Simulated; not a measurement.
## Ti19ZnO20: single-point calculation (part 3 of 3)

Ti19ZnO20 (defect cell, 40 atoms in the cell); DFT PBE, scalar-relativistic, plane waves, PAW, spin-polarised; cutoff 420 eV, 2×2×2 k-mesh, Gaussian smearing of 0.05 eV, collinear spins. The structure derives from an entry of the Crystallography Open Database.

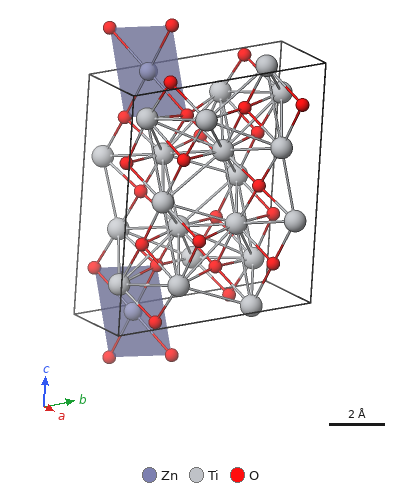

Fig. 1: The structure as given in the input (polyhedral view of the cell of the calculation, seen slightly off an axis; polyhedra are completed across the faces of the cell). An atom can appear more than once, as a periodic image.

### Input
```yaml
crystal:
  lattice:
    - [-1.763556, 4.142, 5.58309]
    - [-1.763556, -4.142, 5.58309]
    - [7.576444, 0.0, 5.58309]
  atoms:
    - { symbol: Zn, position: [0.2505796076, 0.249380094, 0.0006627669], spin: 0.2 }
    - { symbol: Ti, position: [0.7504379981, 0.749033892, 0.0005481504] }
    - { symbol: Ti, position: [0.2502111754, 0.7492743025, 0.5003200654] }
    - { symbol: Ti, position: [0.7505464189, 0.248932548, 0.5002949896] }
    - { symbol: Ti, position: [0.9131462048, 0.9117865358, 0.3454645949] }
    - { symbol: Ti, position: [0.4208270905, 0.4196528422, 0.3462287065] }
    - { symbol: Ti, position: [0.91835083, 0.4106122235, 0.8352681242] }
    - { symbol: Ti, position: [0.4120248492, 0.9170729539, 0.8353308619] }
    - { symbol: Ti, position: [0.0800888082, 0.078950995, 0.6547400501] }
    - { symbol: Ti, position: [0.5882575449, 0.5870754701, 0.6555632093] }
    - { symbol: Ti, position: [0.0884090889, 0.5808503319, 0.1651801215] }
    - { symbol: Ti, position: [0.582464048, 0.0871217273, 0.1651197977] }
    - { symbol: Ti, position: [0.1657117453, 0.1645096649, 0.3476767171] }
    - { symbol: Ti, position: [0.6642554054, 0.6631337767, 0.3470408876] }
    - { symbol: Ti, position: [0.1622419104, 0.6562114842, 0.8523723904] }
    - { symbol: Ti, position: [0.6576198008, 0.1608419069, 0.8524139774] }
    - { symbol: Ti, position: [0.8362836408, 0.8351093868, 0.6538919628] }
    - { symbol: Ti, position: [0.3345676441, 0.333421111, 0.653257695] }
    - { symbol: Ti, position: [0.8432958251, 0.3374327494, 0.1487292762] }
    - { symbol: Ti, position: [0.3387902074, 0.841775426, 0.1486275556] }
    - { symbol: O, position: [0.0748611807, 0.0733500795, 0.1902508122], spin: 0.2 }
    - { symbol: O, position: [0.5875485421, 0.5861580105, 0.1713240894] }
    - { symbol: O, position: [0.0853852754, 0.584002866, 0.6709394481] }
    - { symbol: O, position: [0.5851731921, 0.084255047, 0.6709577893] }
    - { symbol: O, position: [0.9132906303, 0.9118259653, 0.8293788525] }
    - { symbol: O, position: [0.4262236704, 0.4248307228, 0.8097070638], spin: 0.2 }
    - { symbol: O, position: [0.9155028015, 0.4142244433, 0.3301303223] }
    - { symbol: O, position: [0.4154010907, 0.9143556175, 0.3300237892] }
    - { symbol: O, position: [0.3386622151, 0.3372113131, 0.1880046587], spin: 0.2 }
    - { symbol: O, position: [0.8319054334, 0.8304705784, 0.1720405942] }
    - { symbol: O, position: [0.327711892, 0.826178708, 0.6725141959] }
    - { symbol: O, position: [0.8274248439, 0.3265321381, 0.6724176961] }
    - { symbol: O, position: [0.669006672, 0.6676762682, 0.8290994315] }
    - { symbol: O, position: [0.1620605374, 0.1607144161, 0.8133607046], spin: 0.2 }
    - { symbol: O, position: [0.6732654815, 0.171778093, 0.3281441758] }
    - { symbol: O, position: [0.1730365644, 0.6719325263, 0.3281113773] }
    - { symbol: O, position: [0.7504505878, 0.7492579428, 0.5002786284] }
    - { symbol: O, position: [0.25030658, 0.2490550902, 0.5003507416] }
    - { symbol: O, position: [0.7504995297, 0.2491753315, 0.0004915823] }
    - { symbol: O, position: [0.250620667, 0.7488652321, 0.0004956666] }
magnetization:
  spin_polarized: true
basis:
  ecutwfc: 420
  fft_grid_basis: typed
kpoints:
  mp_grid: { grid: [2, 2, 2] }
hamiltonian:
  xc: pbe
  pseudopotentials: { kind: paw }
scf:
  occupations: { method: gaussian, width: 0.05 }
output:
  forces: true
  stress: false
  eigenvalues: true
  bader: true
  write_density: true
  volumetric_format: npy
  populations: true
```

Run as:
```bash
dft run input.yaml --threads 4 --pin off --max-ram 10240MiB --backend cpu --events-out ev --progress --plain --runs-dir out
```

### Summary

- outcome: converged
- electrons treated: 360
- free energy: −62209.8756 eV
- Fermi energy: 14.532 eV
- gap on the k-point mesh: none (metallic)
- net moment of the cell: 0.00 μB
- integrated absolute moment: 0.00 μB
- largest force (length of the vector): 0.026 eV/Å
- hardware: 4 threads of Arm Neoverse V2, 24 GiB of memory available, shared host
- wall time: 2.6 min (CPU time 10 min)
- peak memory: 2.8 GiB

Warnings of the run: starting moments were lost or changed.
